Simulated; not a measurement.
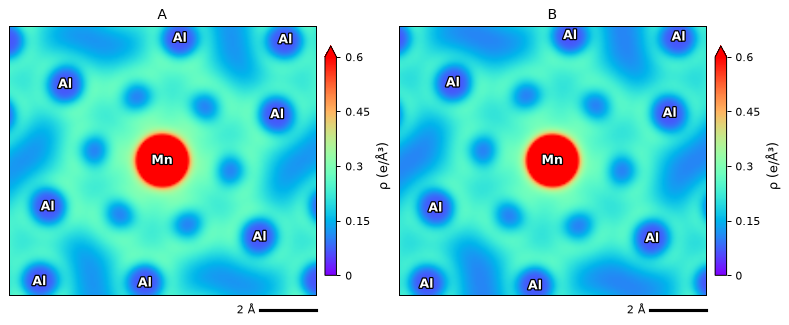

MnAl12. The valence electron density of two cells that differ in size, on the (111) plane of each (indices in the axes of the calculation cell), at one length scale and on one colour scale; one has 13.8 and the other 14.8 Å³ an atom.

Space group Im-3; a cell that goes back to a database of computed crystals (as listed there, or changed since), not necessarily the ambient phase; computed without spin polarisation.

These are results of DFT PBEsol, scalar-relativistic, plane waves, PAW, not measurements.

In a PAW calculation such maps are meaningful between the atoms, not at the nuclei.

The larger cell:

```yaml
crystal:
  lattice:
    - [-3.63523, 3.63523, 3.63523]
    - [3.63523, -3.63523, 3.63523]
    - [3.63523, 3.63523, -3.63523]
  atoms:
    - { symbol: Mn, position: [0.00000, 0.00000, 0.00000] }
    - { symbol: Al, position: [0.30635, 0.12213, 0.81578] }
    - { symbol: Al, position: [0.69365, 0.87787, 0.18422] }
    - { symbol: Al, position: [0.69365, 0.50943, 0.81578] }
    - { symbol: Al, position: [0.30635, 0.49057, 0.18422] }
    - { symbol: Al, position: [0.12213, 0.81578, 0.30635] }
    - { symbol: Al, position: [0.87787, 0.18422, 0.69365] }
    - { symbol: Al, position: [0.50943, 0.81578, 0.69365] }
    - { symbol: Al, position: [0.49057, 0.18422, 0.30635] }
    - { symbol: Al, position: [0.81578, 0.30635, 0.12213] }
    - { symbol: Al, position: [0.18422, 0.69365, 0.87787] }
    - { symbol: Al, position: [0.81578, 0.69365, 0.50943] }
    - { symbol: Al, position: [0.18422, 0.30635, 0.49057] }
```

The smaller cell: a = 6.159 Å, b = 6.159 Å, c = 6.159 Å, α = 109.47°, β = 109.47°, γ = 109.47°.

**Which panel shows the smaller cell, and what does the compression change?**

Panel A is the smaller cell, by 6 % in volume. From the larger cell to the smaller, one Al–Al contact goes from 2.75 to 2.70 Å, and the density at its midpoint from 0.22 to 0.24 e/Å³; the pressure goes from 7 to 16 GPa.

Run times: two timed runs behind this (PBEsol relaxation; inputs of 13 atoms) needed 12 s of wall time each, on 4 threads of virtual AMD Turin (Zen 5). Launch command: `dft run input.yaml --threads 4 --pin off --max-ram 10240MiB --backend cpu --events-out ev --progress --plain --runs-dir out`. The hosts were shared, and the program was a development build.
